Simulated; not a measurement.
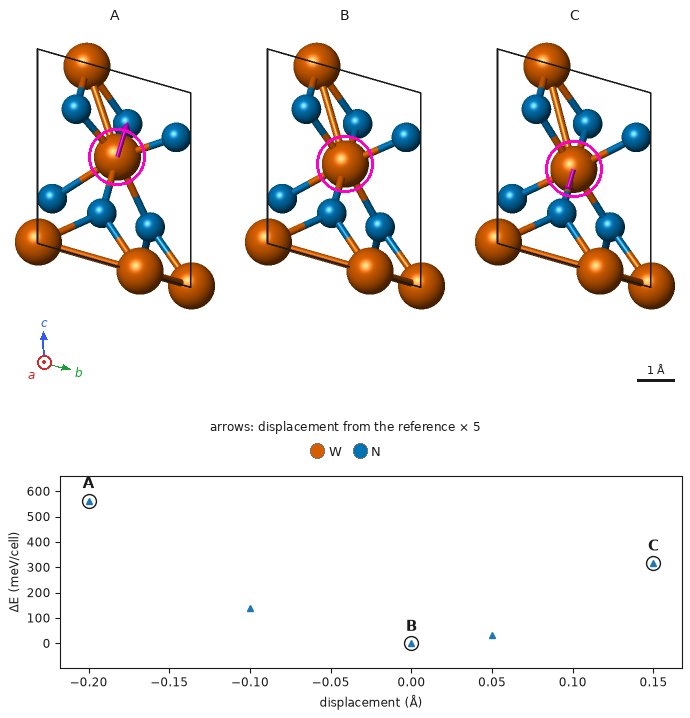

Crystalline W2N3 (Cm): a W atom (one in each cell of 10 atoms) is moved towards the nearest copy of atom 2 (W) at 2.744 Å, all else fixed. The lettered frames are marked on the plot. The picture is a ball-and-stick view of the cell of the calculation, seen along the a axis. The ringed atoms are those of the scanned coordinate. Purple arrows: displacements from the reference.

The calculation used DFT PBE, scalar-relativistic, plane waves, PAW. Settings: plane-wave cutoff 420 eV; k-point mesh 10 × 10 × 8; occupations gaussian; smearing width 0.15 eV; no spin polarisation. Energies (free energies at the smearing named) are counted from the relaxed crystal.

Q: Describe the profile.

A: Of the computed points the lowest is at the displacement 0.00 Å, 0 meV/cell. A fit over the points gives a curvature at zero of about 28 eV/Å². At the highest point the shortest interatomic distance is 1.88 Å, against 1.99 Å in the reference. The distortion keeps the space group Cm.

Time and hardware: 5 of the runs behind this (PBE single point; inputs of 10 atoms) took 73 s to 2 min of wall time each (median 75 s), on 2 threads of Arm Neoverse V1. The hosts were shared, so the times are rough. The program was a development build.
